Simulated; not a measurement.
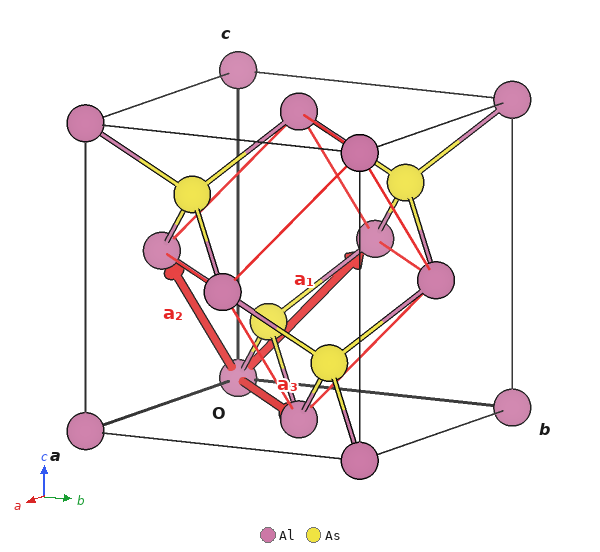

The conventional cell (thin) and a primitive cell (coloured, vectors a₁, a₂, a₃). Crystal: AlAs, a calculation's input that goes back to an entry of the Crystallography Open Database (an earlier step may have relaxed or displaced it). The drawing is computed from the coordinates (standard cell, symmetry found to 0.002 Å).

a = 5.661 Å, b = 5.661 Å, c = 5.661 Å, α = 90.00°, β = 90.00°, γ = 90.00°.

> What is the centring, and how are the primitive vectors built?

F, face-centred cubic, with lattice points at (0, 0, 0), (1/2, 1/2, 0), (1/2, 0, 1/2), (0, 1/2, 1/2). a₁ = 1/2 b + 1/2 c; a₂ = 1/2 a + 1/2 c; a₃ = 1/2 a + 1/2 b.

> Give the primitive cell's size and content.

Edges 4.003, 4.003, 4.003 Å; angles 60.00°, 60.00°, 60.00°; volume 45.35 Å³, 1/4 of the conventional cell; 2 of its 8 atoms.

The LDA single point behind this (2 atoms in its input) took 1.8 s (wall time) on one thread (processor not recorded). The program was a development build.
